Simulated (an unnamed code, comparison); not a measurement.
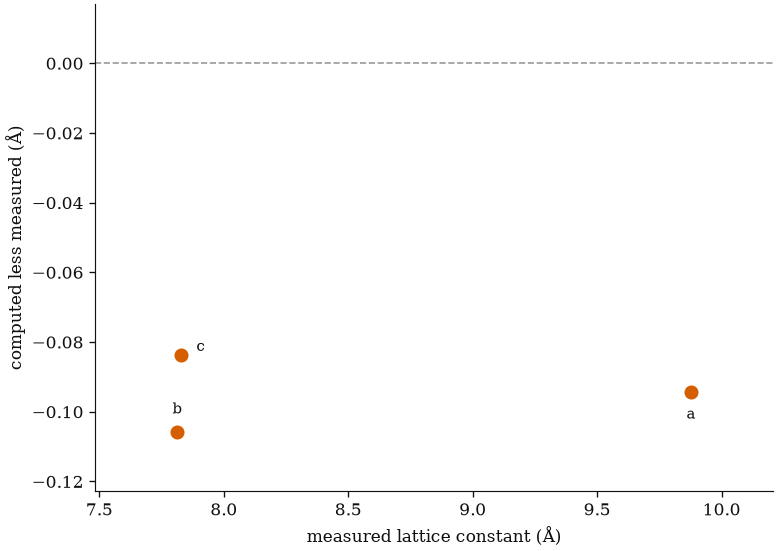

Figure. Comparison of calculated and measured values of the lattice constant for FeSi₂ (beta, orthorhombic), space group Cmce (No. 64). The deviations are plotted against the measured values.

The measurement: powder XRD, Rietveld refinement; powder.

The mean deviation, computed less measured, is −0.095 Å and the mean absolute deviation 0.095 Å; every computed value is too low. The values, computed (measured): a 9.782 (9.877); b 7.708 (7.814); c 7.746 (7.830).

Computed with the unnamed code: density functional and related methods for the ideal system with static nuclei, beside a published experiment.

- method: PBEsol
- wave cutoff: 420 eV
- k mesh: 6x6x4

Cost: 6 of the runs behind this (unnamed code) needed 26 s to 3.5 min of wall time each (median 40 s), on 8 threads of AMD EPYC (Zen 3) or Intel Xeon 6975P-C (Granite Rapids). Shared hosts; development build of the unnamed code.
